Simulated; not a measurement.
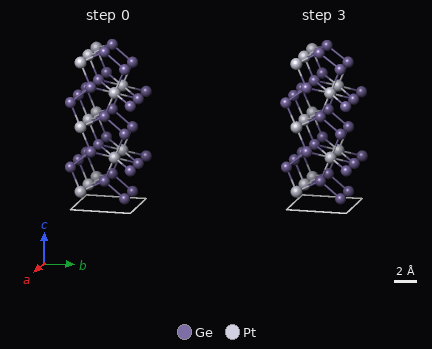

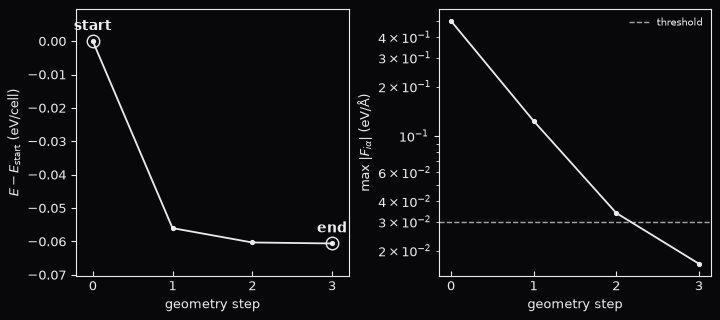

First and last geometry of a constrained relaxation of a slab of composition Ge$_{2}$Pt (cut from the Pnnm phase), with the history of the run. The picture is a ball-and-stick view of the 2 × 1 repeat of the cell, outlined in the plane, without the vacuum (origin shifted), seen slightly off an axis.

Case: clean slab, lower half held. The slab is the (0 1 0) face of Ge2Pt. 7 atoms are held fixed.

All numbers below come from DFT PBE, scalar-relativistic, plane waves, PAW. (plane-wave cutoff 420 eV; k-point mesh 10 × 5 × 1; occupations gaussian; smearing width 0.1 eV; no spin polarisation; dipole correction; atoms relaxed in a fixed cell; force threshold 0.03 eV/Å; at most 70 steps)

Q: Read the history and describe the run.

A: It converged. After 3 geometry steps the energy has fallen by 60.6 meV per cell of the calculation. The largest force component left free by the constraints goes from 0.5 to 0.017 eV/Å. The largest move is that of a Ge atom, 0.16 Å at 48° to the normal (−c side). By element the largest moves are Ge 0.16 Å, Pt 0.14 Å. The lattice vectors keep their values. Some distances before and after: Ge–Pt 2.535 → 2.474 Å, Ge–Pt 2.569 → 2.514 Å, Ge–Pt 2.569 → 2.538 Å, Ge–Pt 2.535 → 2.549 Å. Bond angles that change, for instance: Pt–Ge–Ge 112.7° → 117.8°, Ge–Pt–Ge 180.0° → 175.3°, Ge–Pt–Ge 90.3° → 93.8°. The run took 74 s on 4 threads of AMD EPYC 9R45 96-Core Processor (Zen 5) (shared host), peak memory 2.3 GiB.

| step | E − E(0), meV/atom | largest force component, eV/Å |
| --- | --- | --- |
| 0 | 0.00 | 0.5039 |
| 1 | -3.73 | 0.1237 |
| 2 | -4.02 | 0.0340 |
| 3 | -4.04 | 0.0166 |
